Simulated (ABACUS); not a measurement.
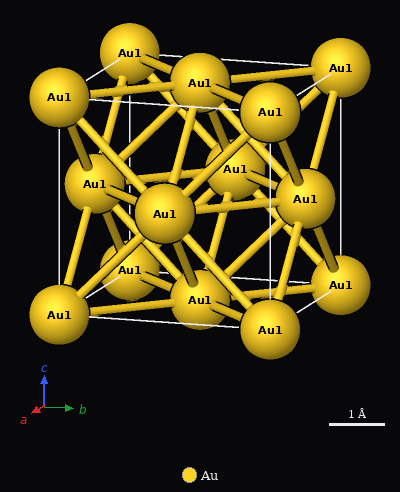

Fig. 1: The structure as given in the input (ball-and-stick view of the cell 4 times as large as that of the calculation, set on its symmetry axes, seen slightly off an axis; atoms are numbered from 1 in the order of the input).

Au: band-structure run

- system: Au (Fm-3m, 1 atom in the cell)
- method: Kohn-Sham DFT of a periodic cell, r2SCAN, SG15 ONCV 1.2 PBE, no spin polarisation (ABACUS 3.10.1)

The structure derives from an entry of the Crystallography Open Database. It belongs to a series of runs on one base structure; here: bands on the converged density.

The program's output
```
ABACUS v3.10.1

               Atomic-orbital Based Ab-initio Computation at UStc

 ------------------------------------------------------------------------------------

 READING GENERAL INFORMATION
                           global_out_dir = OUT.Au/
                           global_in_card = INPUT
                               pseudo_dir = ./
                              orbital_dir =
                                    DSIZE = 4
                                    GSIZE = 1

 READING UNITCELL INFORMATION
                                    ntype = 1
                  lattice constant (Bohr) = 1.88973
              lattice constant (Angstrom) = 1

 READING ATOM TYPE 1
                               atom label = Au
                      L=0, number of zeta = 1
                      L=1, number of zeta = 1
                      L=2, number of zeta = 1
             number of atom for this type = 1

                        TOTAL ATOM NUMBER = 1
DIRECT COORDINATES
    atom                   x                   y                   z     mag                  vx                  vy                  vz
taud_Au1            0.0000000000        0.0000000000        0.0000000000  0.0000        0.0000000000        0.0000000000        0.0000000000

                          Volume (Bohr^3) = 113.742
                             Volume (A^3) = 16.8548

 Lattice vectors: (Cartesian coordinate: in unit of a_0)
                   +0              +2.035              +2.035
               +2.035                  +0              +2.035
               +2.035              +2.035                  +0
 Reciprocal vectors: (Cartesian coordinate: in unit of 2 pi/a_0)
              -0.2457             +0.2457             +0.2457
              +0.2457             -0.2457             +0.2457
              +0.2457             +0.2457             -0.2457
 The esolver type has been set to : ksdft_pw

                PAO radial cut off (Bohr) = 10

 Read in pseudopotential file is Au_ONCV_PBE-1.2.upf
                     pseudopotential type = NC
          exchange-correlation functional = PBE
                 nonlocal core correction = 0
                        valence electrons = 19
                                     lmax = 3
                           number of zeta = 0
                     number of projectors = 8
                           L of projector = 0
                           L of projector = 0
                           L of projector = 1
                           L of projector = 1
                           L of projector = 2
                           L of projector = 2
                           L of projector = 3
                           L of projector = 3
 XC functional updated to : MGGA_X_R2SCAN+MGGA_C_R2SCAN
          exchange-correlation functional = MGGA_X_R2SCAN+MGGA_C_R2SCAN
     initial pseudo atomic orbital number = 0

 SETUP THE ELECTRONS NUMBER
            electron number of element Au = 19
      total electron number of element Au = 19
            AUTOSET number of electrons:  = 19
                           occupied bands = 10
                                   NBANDS = 20
                                   NLOCAL = 9

%%%%%%%%%%%%%%%%%%%%%%%%%%%%%%%%%%%%%%%%%%%%%%%%%%%%%%%%%%%%%%%%%%%%%%%%%%%%%%%%%%%%%%%%%%%%%%%%%%%%%%%%%%
 Warning: the number of valence electrons in pseudopotential > 11 for Au: [Xe] 4f14 5d10 6s1
 Pseudopotentials with additional electrons can yield (more) accurate outcomes, but may be less efficient.
 If you're confident that your chosen pseudopotential is appropriate, you can safely ignore this warning.
%%%%%%%%%%%%%%%%%%%%%%%%%%%%%%%%%%%%%%%%%%%%%%%%%%%%%%%%%%%%%%%%%%%%%%%%%%%%%%%%%%%%%%%%%%%%%%%%%%%%%%%%%%

 SETUP THE PLANE WAVE BASIS
 energy cutoff for charge/potential (unit:Ry) = 352
            fft grid for charge/potential = [ 36, 36, 36 ]
                        fft grid division = [ 1, 1, 1 ]
        big fft grid for charge/potential = [ 36, 36, 36 ]
                                     nbxx = 46656
                                     nrxx = 46656

 SETUP PLANE WAVES FOR CHARGE/POTENTIAL
                    number of plane waves = 12627
                         number of sticks = 721

 PARALLEL PW FOR CHARGE/POTENTIAL
     PROC   COLUMNS(POT)             PW
        1            721          12627
 --------------- sum -------------------
        1            721          12627
                            number of |g| = 177
                                  max |g| = 31.6332
                                  min |g| = 0

----------- Double Check Mixing Parameters Begin ------------
mixing_type: broyden
mixing_beta: 0.7
mixing_gg0: 1
mixing_gg0_min: 0.1
mixing_ndim: 8
----------- Double Check Mixing Parameters End ------------

 SETUP K-POINTS
                                    nspin = 1
                                   nkstot = 102
K-POINTS DIRECT COORDINATES
 KPOINTS    DIRECT_X    DIRECT_Y    DIRECT_Z  WEIGHT
       1  0.00000000  0.00000000  0.00000000  1.0000
       2  0.05000000  0.00000000  0.05000000  1.0000
       3  0.10000000  0.00000000  0.10000000  1.0000
       4  0.15000000  0.00000000  0.15000000  1.0000
       5  0.20000000  0.00000000  0.20000000  1.0000
       6  0.25000000  0.00000000  0.25000000  1.0000
       7  0.30000000  0.00000000  0.30000000  1.0000
       8  0.35000000  0.00000000  0.35000000  1.0000
       9  0.40000000  0.00000000  0.40000000  1.0000
      10  0.45000000  0.00000000  0.45000000  1.0000
      11  0.50000000  0.00000000  0.50000000  1.0000
      12  0.50000000  0.02500000  0.52500000  1.0000
      13  0.50000000  0.05000000  0.55000000  1.0000
      14  0.50000000  0.07500000  0.57500000  1.0000
      15  0.50000000  0.10000000  0.60000000  1.0000
      16  0.50000000  0.12500000  0.62500000  1.0000
      17  0.50000000  0.15000000  0.65000000  1.0000
      18  0.50000000  0.17500000  0.67500000  1.0000
      19  0.50000000  0.20000000  0.70000000  1.0000
      20  0.50000000  0.22500000  0.72500000  1.0000
      21  0.50000000  0.25000000  0.75000000  1.0000
      22  0.48750000  0.26250000  0.75000000  1.0000
      23  0.47500000  0.27500000  0.75000000  1.0000
      24  0.46250000  0.28750000  0.75000000  1.0000
      25  0.45000000  0.30000000  0.75000000  1.0000
      26  0.43750000  0.31250000  0.75000000  1.0000
      27  0.42500000  0.32500000  0.75000000  1.0000
      28  0.41250000  0.33750000  0.75000000  1.0000
      29  0.40000000  0.35000000  0.75000000  1.0000
      30  0.38750000  0.36250000  0.75000000  1.0000
[... 72 further k points ...]

           k-point number in this process = 26
       minimum distributed K point number = 25

[... K-POINTS CARTESIAN COORDINATES: 26 rows ...]

[... K-POINTS DIRECT COORDINATES: 26 rows ...]

 SETUP PLANE WAVES FOR WAVE FUNCTIONS
     energy cutoff for wavefunc (unit:Ry) = 88
              fft grid for wave functions = [ 36, 36, 36 ]
                    number of plane waves = 2085
                         number of sticks = 211

 PARALLEL PW FOR WAVE FUNCTIONS
     PROC   COLUMNS(POT)             PW
        1            211           2085
 --------------- sum -------------------
        1            211           2085

 SETUP NONLOCAL PSEUDOPOTENTIALS IN PLANE WAVE BASIS
 Au non-local projectors:
 projector 1 L=0
 projector 2 L=0
 projector 3 L=1
 projector 4 L=1
 projector 5 L=2
 projector 6 L=2
 projector 7 L=3
 projector 8 L=3
      TOTAL NUMBER OF NONLOCAL PROJECTORS = 32

 Init Non-Local PseudoPotential table :
 Init Non-Local-Pseudopotential done.

                                     npwx = 1604

 -------------------------------------------
 NONSELF-CONSISTENT
 -------------------------------------------
                                 init_chg = file
 try to read charge from file
 Read in the charge density: OUT.Au//Au-CHARGE-DENSITY.restart
 try to read kinetic energy density from file
 Read in the kinetic energy density: OUT.Au//Au-TAU-DENSITY.restart

 PW ALGORITHM --------------- ION=   1  ELEC=   1--------------------------------
 k(1/102) Iter steps (avg)=17 threshold=1e-07
 k(2/102) Iter steps (avg)=13 threshold=1e-07
 k(3/102) Iter steps (avg)=18 threshold=1e-07
 k(4/102) Iter steps (avg)=27 threshold=1e-07
 k(5/102) Iter steps (avg)=16 threshold=1e-07
 k(6/102) Iter steps (avg)=17 threshold=1e-07
 k(7/102) Iter steps (avg)=16 threshold=1e-07
 k(8/102) Iter steps (avg)=15 threshold=1e-07
 k(9/102) Iter steps (avg)=15 threshold=1e-07
 k(10/102) Iter steps (avg)=18 threshold=1e-07
 k(11/102) Iter steps (avg)=22 threshold=1e-07
 k(12/102) Iter steps (avg)=20 threshold=1e-07
 k(13/102) Iter steps (avg)=19 threshold=1e-07
 k(14/102) Iter steps (avg)=18 threshold=1e-07
 k(15/102) Iter steps (avg)=18 threshold=1e-07
 k(16/102) Iter steps (avg)=17 threshold=1e-07
 k(17/102) Iter steps (avg)=16 threshold=1e-07
 k(18/102) Iter steps (avg)=16 threshold=1e-07
 k(19/102) Iter steps (avg)=14 threshold=1e-07
 k(20/102) Iter steps (avg)=15 threshold=1e-07
 k(21/102) Iter steps (avg)=15 threshold=1e-07
 k(22/102) Iter steps (avg)=16 threshold=1e-07
 k(23/102) Iter steps (avg)=14 threshold=1e-07
 k(24/102) Iter steps (avg)=15 threshold=1e-07
 k(25/102) Iter steps (avg)=16 threshold=1e-07
 k(26/102) Iter steps (avg)=21 threshold=1e-07
[... levels at 26 k points of this process ...]

 Density error is 0.00000000000
                          Error Threshold = 1.00000000000e-07
----------------------------------------------------------
     Energy           Rydberg                 eV
----------------------------------------------------------
 E_KohnSham     -274.5900530235      -3735.9893352421
 E_KS(sigma->0) -274.5899662958      -3735.9881552513
 E_Harris       -274.5900530235      -3735.9893352421
 E_band         -16.3372985433       -222.2803501155
 E_one_elec     -86.5294038375       -1177.2929367327
 E_Hartree      52.5879744971        715.4960994390
 E_xc           -25.4494739505       -346.2578568294
 E_Ewald        -215.1989762772      -2927.9322811373
 E_entropy(-TS) -0.0001734554        -0.0023599817
 E_descf        0.0000000000         0.0000000000
 E_exx          0.0000000000         0.0000000000
 E_Fermi        1.6864028379         22.9446877192
----------------------------------------------------------

 charge density convergence is achieved
 final etot is -3735.9893352 eV
 EFERMI = 22.944687719 eV

 STATE ENERGY(eV) AND OCCUPATIONS    NSPIN == 1
 1/26 kpoint (Cartesian) = 0.0000 0.0000 0.0000 (1591 pws)
       1       -87.7608      0.0196078
       2       -37.9172      0.0196078
       3       -37.9172      0.0196078
       4       -37.9172      0.0196078
       5        10.4790      0.0196078
       6        15.8279      0.0196078
       7        15.8279      0.0196078
       8        15.8279      0.0196078
       9        17.4036      0.0196078
      10        17.4036      0.0196078
      11        35.9431        0.00000
      12        40.1073        0.00000
      13        40.1073        0.00000
      14        40.1073        0.00000
      15        45.5242        0.00000
      16        50.0147        0.00000
      17        50.0147        0.00000
      18        50.0147        0.00000
      19        51.7280        0.00000
      20        51.7280        0.00000

 2/26 kpoint (Cartesian) = 0.0000 0.024570 0.0000 (1579 pws)
       1       -87.7604      0.0196078
       2       -37.9230      0.0196078
       3       -37.9195      0.0196078
       4       -37.9195      0.0196078
       5        10.6022      0.0196078
       6        15.7639      0.0196078
       7        15.8835      0.0196078
       8        15.8835      0.0196078
       9        17.3353      0.0196078
      10        17.4310      0.0196078
      11        36.0945        0.00000
      12        39.7105        0.00000
      13        40.0448        0.00000
      14        40.0448        0.00000
      15        46.2927        0.00000
      16        48.7603        0.00000
      17        48.7603        0.00000
      18        50.1006        0.00000
      19        50.5028        0.00000
      20        53.1289        0.00000

 3/26 kpoint (Cartesian) = 0.0000 0.049140 0.0000 (1571 pws)
       1       -87.7591      0.0196078
       2       -37.9398      0.0196078
       3       -37.9261      0.0196078
       4       -37.9261      0.0196078
       5        10.9651      0.0196078
       6        15.5824      0.0196078
       7        16.0486      0.0196078
       8        16.0486      0.0196078
       9        17.1440      0.0196078
      10        17.5112      0.0196078
      11        36.5302        0.00000
      12        38.9604        0.00000
      13        39.7586        0.00000
      14        39.7586        0.00000
      15        47.3309        0.00000
      16        47.3309        0.00000
      17        47.4953        0.00000
      18        48.5393        0.00000
      19        50.3625        0.00000
      20        55.0756        0.00000

 4/26 kpoint (Cartesian) = 0.0000 0.073710 0.0000 (1575 pws)
       1       -87.7571      0.0196078
       2       -37.9659      0.0196078
       3       -37.9365      0.0196078
       4       -37.9365      0.0196078
       5        11.5438      0.0196078
       6        15.3111      0.0196078
       7        16.3185      0.0196078
       8        16.3185      0.0196078
       9        16.8742      0.0196078
      10        17.6380      0.0196078
      11        37.1984        0.00000
      12        38.3178        0.00000
      13        39.0297        0.00000
      14        39.0297        0.00000
      15        44.6947        0.00000
      16        46.6009        0.00000
      17        46.6009        0.00000
      18        50.7603        0.00000
      19        50.8137        0.00000
      20        56.0277        0.00000

 5/26 kpoint (Cartesian) = 0.0000 0.098280 0.0000 (1571 pws)
       1       -87.7546      0.0196078
       2       -37.9984      0.0196078
       3       -37.9495      0.0196078
       4       -37.9495      0.0196078
       5        12.2793      0.0196078
       6        14.9869      0.0196078
       7        16.6155      0.0196078
       8        16.6838      0.0196078
       9        16.6838      0.0196078
      10        17.8013      0.0196078
      11        37.8065        0.00000
      12        37.8065        0.00000
      13        37.9179        0.00000
      14        38.0222        0.00000
      15        41.5935        0.00000
      16        46.7295        0.00000
      17        46.7295        0.00000
      18        51.4748        0.00000
      19        53.5127        0.00000
      20        54.4425        0.00000

 6/26 kpoint (Cartesian) = 0.0000 0.12285 0.0000 (1587 pws)
       1       -87.7518      0.0196078
       2       -38.0342      0.0196078
       3       -37.9640      0.0196078
       4       -37.9640      0.0196078
       5        13.0268      0.0196078
       6        14.6476      0.0196078
       7        16.5480      0.0196078
       8        17.1285      0.0196078
       9        17.1285      0.0196078
      10        17.9870      0.0196078
      11        36.3101        0.00000
      12        36.3101        0.00000
      13        37.6220        0.00000
      14        38.6916        0.00000
      15        38.9101        0.00000
      16        47.5530        0.00000
      17        47.5530        0.00000
      18        52.3698        0.00000
      19        52.9588        0.00000
      20        56.0746        0.00000

[... levels at 20 further k points ...]

 --------------------------------------------
 !FINAL_ETOT_IS -3735.989335242130 eV
 --------------------------------------------

 Output bands in file: OUT.Au/BANDS_1.dat
```

The run was set up as follows.

Input file
```
INPUT_PARAMETERS
suffix              Au
calculation         nscf
basis_type          pw
pseudo_dir          ./
symmetry            -1
dft_functional      MGGA_X_R2SCAN+MGGA_C_R2SCAN
ecutwfc             88.0
pseudo_rcut         10
nspin               1
nbands              20
ks_solver           dav
smearing_method     fd
smearing_sigma      0.00367493
scf_thr             1e-08
scf_nmax            100
mixing_type         broyden
mixing_beta         0.7
mixing_tau          1
init_chg            file
pw_diag_thr         1e-07
out_band            1
kpar                4
```

File STRU
```
ATOMIC_SPECIES
Au 196.9666 Au_ONCV_PBE-1.2.upf

LATTICE_CONSTANT
1.8897261246

LATTICE_VECTORS
0.0000000000 2.0350000000 2.0350000000
2.0350000000 0.0000000000 2.0350000000
2.0350000000 2.0350000000 0.0000000000

ATOMIC_POSITIONS
Direct

Au
0.0
1
0.0000000000 0.0000000000 0.0000000000 1 1 1
```

File KPT
```
K_POINTS
12
Line
0.00000000 0.00000000 0.00000000 10 // G
0.50000000 0.00000000 0.50000000 10 // X
0.50000000 0.25000000 0.75000000 10 // W
0.37500000 0.37500000 0.75000000 10 // K
0.00000000 0.00000000 0.00000000 10 // G
0.50000000 0.50000000 0.50000000 10 // L
0.62500000 0.25000000 0.62500000 10 // U
0.50000000 0.25000000 0.75000000 10 // W
0.50000000 0.50000000 0.50000000 10 // L
0.37500000 0.37500000 0.75000000 1 // K
0.62500000 0.25000000 0.62500000 10 // U
0.50000000 0.00000000 0.50000000 1 // X
```

Command:
```bash
OMP_NUM_THREADS=1 mpirun -np 4 abacus > log
```

Summary

```json
{"quantity": "outcome", "value": "converged"}
{"quantity": "space group (tolerance 0.01 Å)", "value": "Fm-3m (225)"}
{"quantity": "electrons treated", "value": "19"}
{"quantity": "Fermi energy of the self-consistent step", "value": "20.411 eV"}
{"quantity": "hardware", "value": "4 threads of Intel Xeon (Sapphire Rapids), 16 GiB of memory available, shared host"}
{"quantity": "wall time", "value": "21 s (CPU time 82 s)"}
{"quantity": "peak memory", "value": "0.36 GiB"}
```

Notes

Spin–orbit coupling is left out, which matters for Au.
